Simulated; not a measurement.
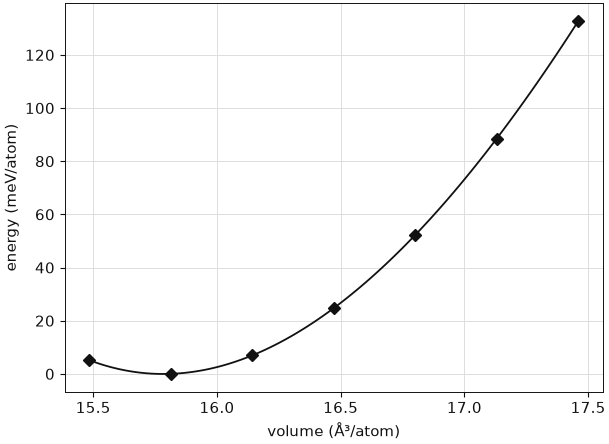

The picture above shows the energy against volume for TaMoW, space group Fmm2 (No. 42).

The given structure:
```
CELL_PARAMETERS angstrom
0.00000 2.28605 6.74685
1.60195 0.00000 6.74685
1.60195 2.28605 0.00000
ATOMIC_POSITIONS crystal
W 0.33609 0.33609 0.66391
Ta 0.66631 0.66631 0.33369
Mo 0.99760 0.99760 0.00240
```

Method: plane-wave DFT, no spin polarisation; energies at scaled volumes of the given cell, shape and fractions fixed, counted from the fit's minimum, third-order Birch-Murnaghan fit. Level: LDA.

```json
{"setting": "k mesh", "value": "10×10×10"}
{"setting": "occupations", "value": "Fermi–Dirac"}
{"setting": "smearing width", "value": "0.05 eV"}
{"setting": "potentials", "value": "built-in PAW"}
{"setting": "wave cutoff", "value": "420 eV"}
{"setting": "density cutoff", "value": "1680 eV"}
```

This calculation gives: equilibrium volume 15.78 Å³/atom and bulk modulus 284 GPa.

Now the level changes from LDA to r2SCAN. The second calculation uses wave cutoff 500.0 eV. What happens?

The equilibrium volume rises from 15.78 to 16.38 Å³/atom (+3.8 %) and the bulk modulus falls from 284 to 266 GPa (−6.3 %).

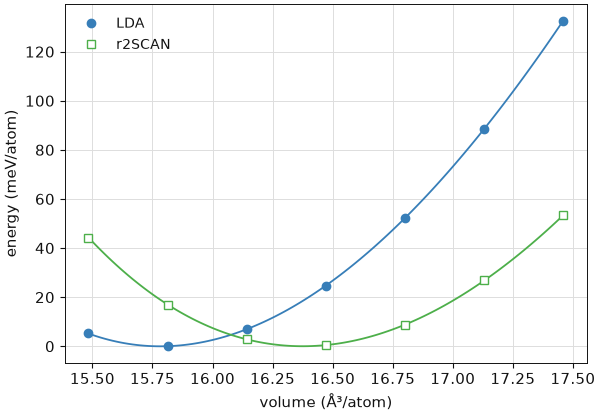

The two results together.

For both, limits of the calculation: the atomic fractions, and in a volume scan the shape, are frozen while scaling, which makes layered, chain and framework solids too stiff.

V0 and the bulk modulus come from third-order Birch–Murnaghan fits.

Wall time of the runs with 3 atoms in the input: LDA single point (7 runs), 14 to 21 s each; r2SCAN single point (7 runs), 33 to 51 s each; LDA equation of state, 1.9 min; r2SCAN equation of state, 5 min. They ran on 2 threads of Arm Neoverse N1. The times give a sense of scale, and aren't a controlled comparison. The hosts were shared, and the program was a development build.
